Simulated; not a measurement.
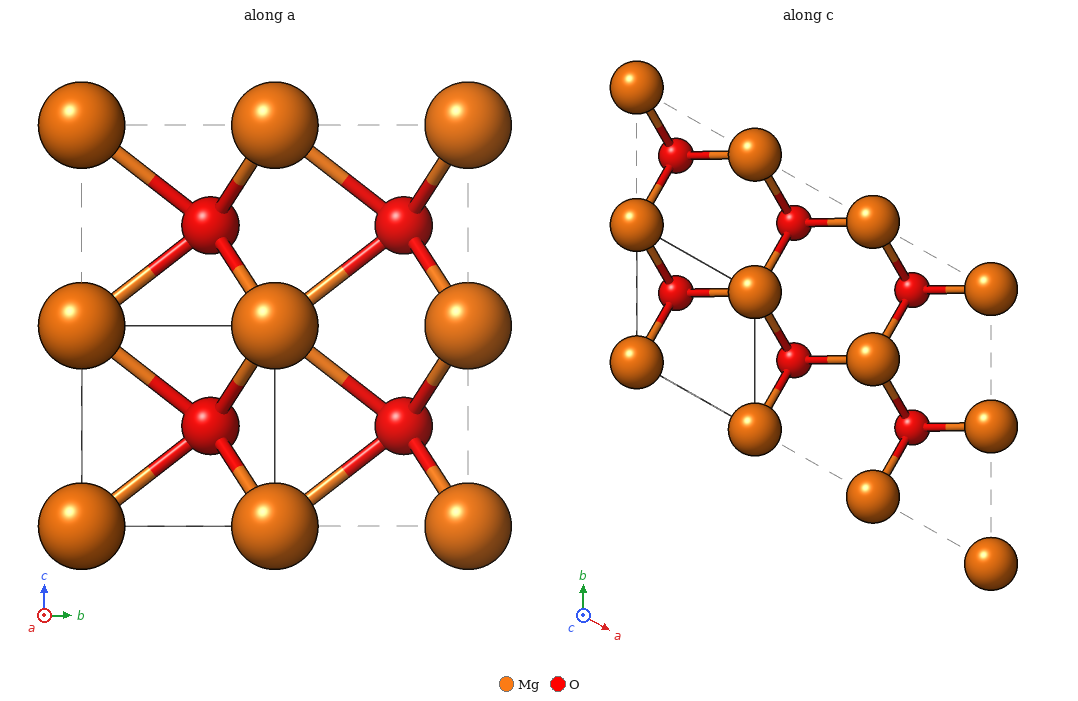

We look at a ball-and-stick model of the crystal along the a axis and along the c axis. Shown are 3×2×2 repeats of the unit cell, one of them outlined in solid lines.

MgO, a = 2.94 Å, b = 2.97 Å, c = 2.68 Å, α = 90.00°, β = 90.00°, γ = 119.63°.

Electronic-structure method: DFT LDA, scalar-relativistic, plane waves, PAW. Parameters: a kinetic-energy cutoff of 420 eV, the zone sampled with 9×9×8 points, Gaussian smearing of 0.05 eV, no spin polarisation.

Question: What is the band gap, if any?

Answer: A semiconductor at this level, with a gap of 2.80 eV on the k-mesh (the true edges may lie between mesh points, so the gap can be somewhat smaller).

Question: How far is the cell from zero pressure?

Answer: The computed pressure is -10.9 GPa (stretched: it would shrink). The stress isn't hydrostatic: its largest component is 13.3 GPa in size.

The structure comes from a structure listed in the Materials Project. The cell was then strained or its atoms displaced on purpose. A calculation with the program used it as input.

At this level of theory the cell isn't at rest (stretched, at -11 GPa), so its distances can differ from those at equilibrium, the more so the softer the solid.

Timing: the LDA single point behind this (2 atoms in its input) took 3 s on one thread (processor not recorded). The program was a development build.
